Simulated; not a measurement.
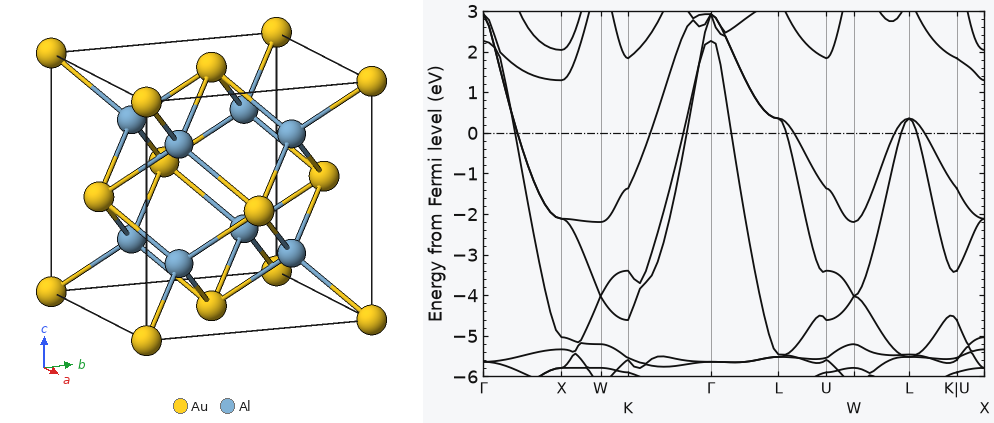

Band structure, beside the structure. Energies are counted from the Fermi level.

The material is fluorite-type AuAl₂, space group Fm-3m (No. 225), 3 atoms in the primitive cell; cubic a = 6.000 Å.

PBEsol, built-in PAW, no spin polarisation, no spin-orbit coupling, 8×8×8 k mesh, 420 eV cutoff, Fermi-Dirac smearing of 0.05 eV.

> Does this material conduct, going by its bands?

A metal: 3 bands cross the Fermi level along this path.

> Which levels at X lie nearest to the Fermi level?

At X the nearest levels lie 2.12 eV below and 1.29 eV above the Fermi level.

> On which lines of the path do bands cross the Fermi level?

Bands cross the Fermi level on Γ–X, K–Γ, Γ–L, L–U, W–L and L–K, and not on X–W, W–K, U–W and U–X.

Spin-orbit coupling is left out, which matters for Au. The PAW data sets were made with another functional.

Timing: the PBEsol band structure behind this (3 atoms in its input) needed 2.8 s (wall time) on 2 threads of Arm Neoverse V2, with a peak memory of 0.34 GiB. The host was shared with other jobs. The program was a development build.
